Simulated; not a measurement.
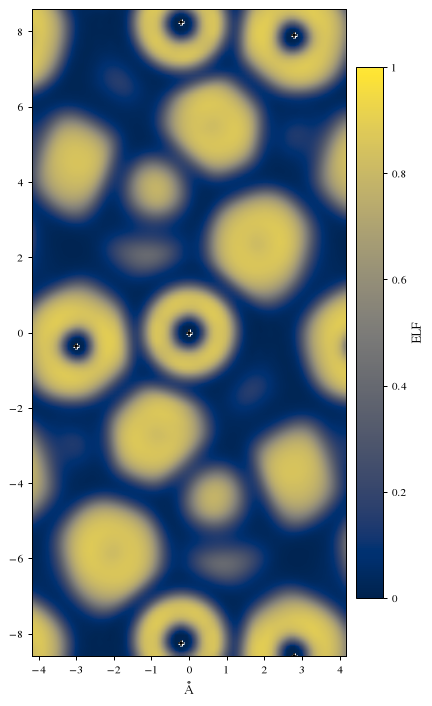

The ELF on a plane through atoms (crosses mark nuclei in the plane).

These are results of DFT, r2SCAN, plane-wave PAW, default files, scalar-relativistic, not measurements.

Candidates:
A. ZrO2, a = 5.22 Å, b = 5.31 Å, c = 10.22 Å, α = 90.00°, β = 90.00°, γ = 90.00°. Space group Pbca; a cell that goes back to a database of computed crystals (as listed there, or changed since), not necessarily the ambient phase.
B. La2S3, a = 7.66 Å, b = 4.22 Å, c = 15.95 Å, α = 90.00°, β = 90.00°, γ = 90.00°. Space group Pnma.

**Which candidate gave the map?**

Candidate B: La2S3 on the (011̄) plane of the conventional cell, which holds La and S. La–S (3.03 Å): the ELF peaks at about 0.90 in the valence shell of S, 0.9 Å from its nucleus, and drops to about 0.15 between the two atoms (a closed-shell, largely ionic contact).

Of two timed runs behind this (inputs of 20 to 24 atoms), the shorter took 43 s of wall time and the longer 81 s, on 1 to 4 threads of AMD EPYC 9R45 (Zen 5), where recorded. Some hosts were shared, and the program was a development build.
